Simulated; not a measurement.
Scan of the plane-wave cutoff (density cutoff scaled with it).
The run: ScS (Fm-3m, 2 atoms in the cell), by DFT, PBE, PAW with the program's default frozen-core files, scalar-relativistic; 9×9×9 k-mesh, Fermi–Dirac smearing of 0.01 eV.
ΔE is the free energy less its value at the largest setting, 800 eV.
Dashed lines or grey bands mark the tolerance: 1 meV/atom and 0.1 GPa.
On logarithmic panels, open markers lie below the reference value and filled ones above.
The pressure holds the program's Pulay correction for the finite basis; without it, low cutoffs would be much further off.
Values: 150 eV, 250 eV, 350 eV, 600 eV and 800 eV.

How do the results converge (to 1 meV/atom and 0.1 GPa)?

The free energy is within 1 meV/atom of the largest setting's value from 600 eV on. It is off by 7300 meV/atom at 150 eV, 180 meV/atom at 250 eV and 1.8 meV/atom at 350 eV (always above it). The pressure is within 0.1 GPa of the largest setting's value from 350 eV on. It is off by 9.4 GPa at 150 eV and 0.12 GPa at 250 eV. The smaller bases give higher energies, which fall towards the limit as the basis grows.

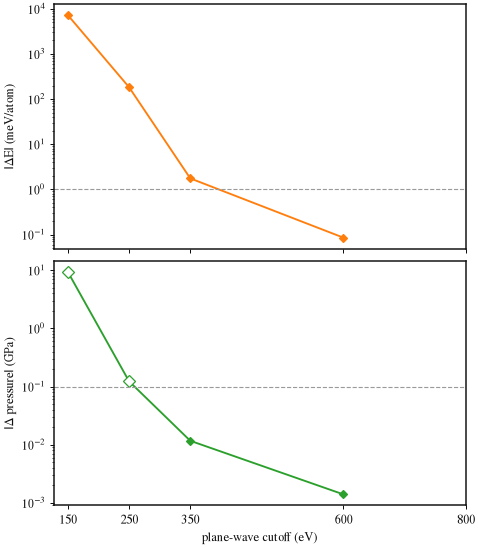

Time and hardware: 5 timed runs behind this (inputs of 2 atoms) needed 1.9 to 3.5 s of wall time each (median 2.1 s), on one thread (processor not recorded). The program was a development build.
